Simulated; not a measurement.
# Calculations on Sn

### Relaxation

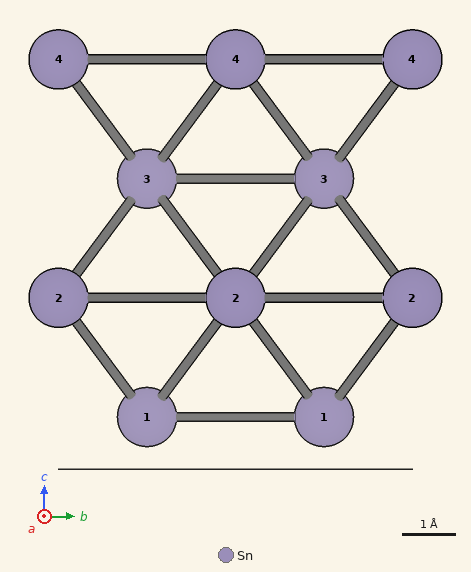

This is the input geometry for a constrained relaxation of a slab of composition Sn (cut from the I4/mmm phase). Style: ball-and-stick. Shown: the 2 × 2 repeat of the cell, outlined in the plane, without the vacuum, along the a axis.

Case: clean slab, lower half held. The slab is the (1 1 0) face of Sn. 2 atoms are held fixed.

Method: DFT PBEsol, scalar-relativistic, plane waves, PAW.

The input:
```yaml
crystal:
  lattice:
    - [3.4135078674, 0.0, 0.0]
    - [0.3483379143, 3.3956879507, 0.0]
    - [0.0, 0.0, 23.8617357771]
  atoms:
    - { symbol: Sn, position: [0.5, 0.5, 0.3562188468] }
    - { symbol: Sn, position: [0.0, 0.0, 0.4520729489] }
    - { symbol: Sn, position: [0.5, 0.5, 0.5479270511] }
    - { symbol: Sn, position: [0.0, 0.0, 0.6437811532] }
basis:
  ecutwfc: 420
kpoints:
  mp_grid: { grid: [9, 9, 1] }
hamiltonian:
  xc: pbesol
scf:
  occupations: { method: gaussian, width: 0.1 }
output:
  forces: true
  eigenvalues: true
  write_density: true
  write_potential: true
  elf: true
  volumetric_format: npy
relax:
  adjacent_minimum: "off"
  f_tol: 0.03
  max_steps: 70
  constraints: [{ sites: [0, 1] }]
efield:
  axis: 3
  dipole_correction: true
  ramp_width: 0.04
```

Command:
```bash
dft run input.yaml --threads 2 --pin off --max-ram 5120MiB --backend cpu --events-out ev --progress --plain --runs-dir out
```

Question: What does the optimiser find from here?

Answer: The largest move is that of Sn3, 0.14 Å along the normal (+c). The cell stays as it was. Near-neighbour distances that change, for instance: Sn2–Sn3 3.235 → 3.339 Å, Sn2–Sn3 (another image) 3.414 → 3.512 Å, Sn3–Sn4 3.235 → 3.141 Å, Sn3–Sn4 (another image) 3.414 → 3.325 Å. The energy falls by 29.3 meV per cell of the calculation in 2 geometry steps. Largest force component left free by the constraints: 0.42 eV/Å at the start, 0.011 eV/Å at the end.

The end point in the same view:

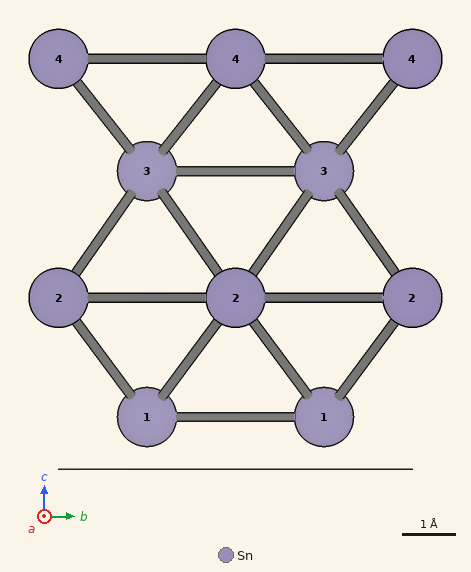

### Relaxation

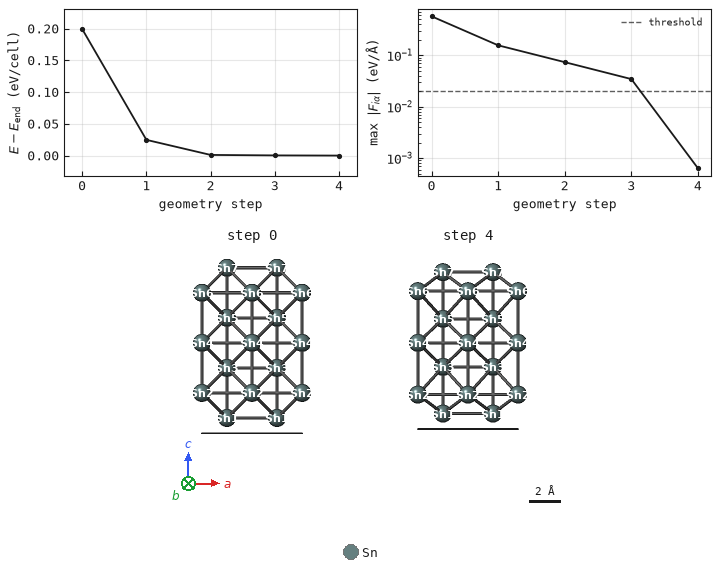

First and last geometry of a relaxation of a slab of composition Sn (cut from the I4/mmm phase), with the history of the run. A ball-and-stick model of the 2 × 1 repeat of the cell, outlined in the plane, without the vacuum, seen along the b axis.

Case: (1 0 0) slab, atoms relaxed. The slab is the (1 0 0) face of Sn.

These are results of an electronic-structure code, DFT PBEsol, scalar-relativistic, plane waves, PAW, not measurements.

The input:
```yaml
crystal:
  lattice:
    - [3.2346532634, 0.0, 0.0]
    - [0.0, 5.067758911, 0.0]
    - [0.0, 0.0, 24.7039597902]
  atoms:
    - { symbol: Sn, position: [0.5, 0.5, 0.3035950537] }
    - { symbol: Sn, position: [0.0, 0.0, 0.3690633692] }
    - { symbol: Sn, position: [0.5, 0.5, 0.4345316846] }
    - { symbol: Sn, position: [0.0, 0.0, 0.5] }
    - { symbol: Sn, position: [0.5, 0.5, 0.5654683154] }
    - { symbol: Sn, position: [0.0, 0.0, 0.6309366308] }
    - { symbol: Sn, position: [0.5, 0.5, 0.6964049463] }
basis:
  ecutwfc: 420
kpoints:
  mp_grid: { grid: [11, 7, 1] }
hamiltonian:
  xc: pbesol
scf:
  occupations: { method: gaussian, width: 0.1 }
output:
  forces: true
  eigenvalues: true
relax:
  adjacent_minimum: "off"
  f_tol: 0.02
  max_steps: 60
efield:
  axis: 3
  dipole_correction: true
  ramp_width: 0.04
```

Run as
```bash
dft run input.yaml --threads 1 --pin off --max-ram 2560MiB --backend cpu --events-out ev --progress --plain --runs-dir out
```

Q: Read the history and describe the run.

A: It converged. The largest moves relative to the structure's centre, 0.28 Å, are those of Sn1 and Sn7. Sn1 goes along the normal (+c). The cell stays as it was. Some distances before and after: Sn1–Sn3 3.235 → 3.016 Å, Sn1–Sn2 3.414 → 3.247 Å, Sn3–Sn5 3.235 → 3.103 Å, Sn2–Sn4 3.235 → 3.340 Å. Over 4 geometry steps the energy falls by 0.199 eV per cell of the calculation. Largest force component: 0.57 eV/Å at the start, 0.00064 eV/Å at the end. The run took 91 s on 1 thread of AMD EPYC 9R45 96-Core Processor (Zen 5), on a shared host, peak memory 0.82 GiB.

### A change

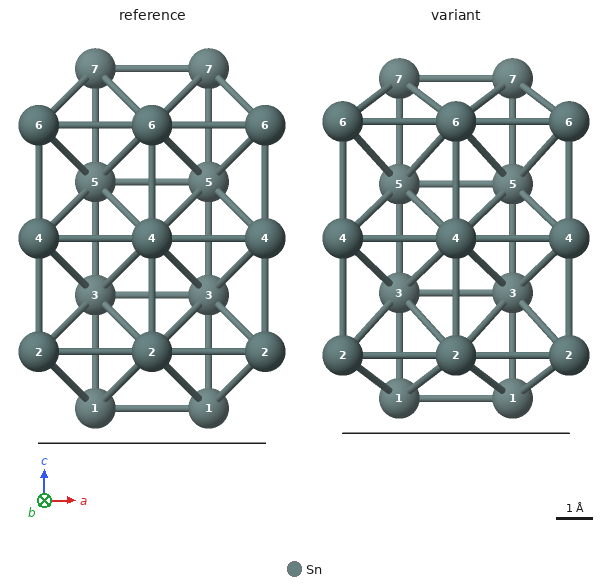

Left: a (1 0 0) slab of Sn as cut from the relaxed bulk. Right: the same structure after one change, at the same scale. A ball-and-stick model of the 2 × 1 repeat of the cell, outlined in the plane, without the vacuum, seen along the b axis.

Level of theory: DFT PBEsol, scalar-relativistic, plane waves, PAW. Settings: plane-wave cutoff 420 eV; occupations gaussian; smearing width 0.1 eV; no spin polarisation. The k-mesh is chosen for each cell (11×7×21, 11×7×1).

The atoms of the slab are relaxed at the bulk's in-plane cell.

**What does the change do?**

The surface energy (mean of the two faces) falls from 0.54 to 0.45 J/m². The top spacing, between the Sn and Sn planes, goes from 1.62 to 1.23 Å (−24.1 %), the bottom one (Sn to Sn) from 1.62 to 1.23 Å (−24.1 %). The work function of the top face goes from 3.92 to 3.97 eV. The cell doesn't change. The largest moves relative to the structure's centre, 0.28 Å, are those of Sn1 and Sn7. Sn1 goes along the normal (+c). Near-neighbour distances before and after: Sn–Sn 3.235 → 3.016 to 3.340 Å, Sn–Sn 3.414 → 3.247 to 3.498 Å.
